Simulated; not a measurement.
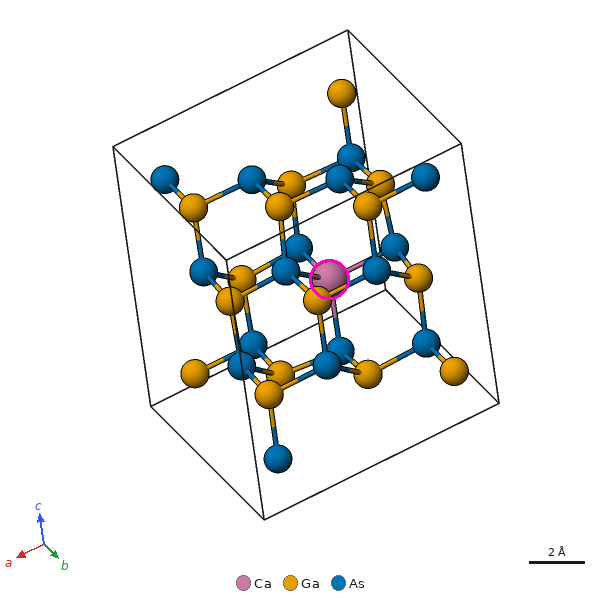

We look at a ball-and-stick model of the crystal from a general direction. The supercell is outlined; an atom on or near a face, edge or corner is repeated at each equivalent position. The host is GaAs, in a cell of 32 sites, and the cell carries a charge of -1. A ring marks the defect's site.

Question: What defect is present?

Answer: Calcium on a gallium site (a substitutional impurity). It is bonded to four As in a tetrahedral arrangement at about 2.7 Å.

The atoms were relaxed in the host's cell with the program, DFT PBEsol, scalar-relativistic, plane waves, PAW.

Run time: the PBEsol relaxation behind this (32 atoms in its input) took 40 s of wall time on 8 threads of Arm Neoverse V1, with a peak memory of 2.1 GiB. The machine was shared with other jobs. The program was a development build.
